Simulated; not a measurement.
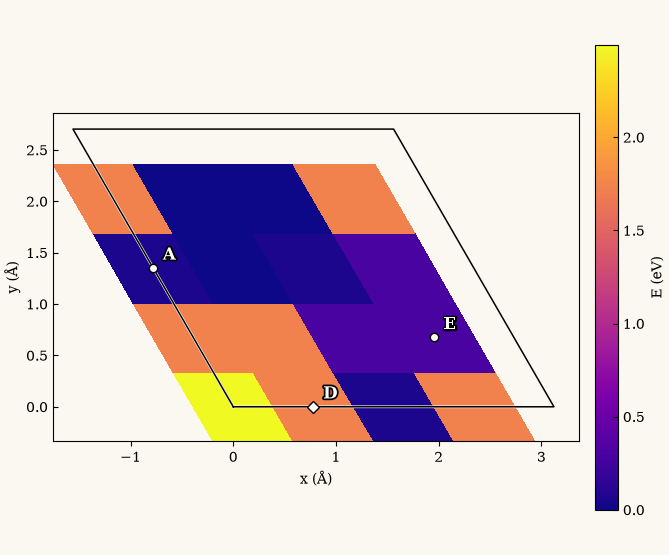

N on a Ta₂C(001) slab cut from the P-3m1 phase (6 atoms of substrate and one adsorbate in a 1 × 1 cell). One N atom a 1 × 1 cell is placed over a mesh of places on the rigid (0 0 1) surface, and only its height is relaxed. Places are given modulo a cell vector. The map is drawn in real space over the plane of the surface. Grid: 4 × 4 points. Energies: eV, counted from the lowest grid point. This mesh misses the points at thirds of the hexagonal cell. With one adsorbate in each 1 × 1 cell, its nearest image is 3.1 Å away, so neighbouring adsorbates interact. Level of theory: DFT PBE, scalar-relativistic, plane waves, PAW.

In the figure: one coloured cell a grid point, the outline of one cell of the plane, lettered points.

> Rank the lettered points by energy, lowest first.

A (0.05 eV), E (0.30 eV), D (1.73 eV).
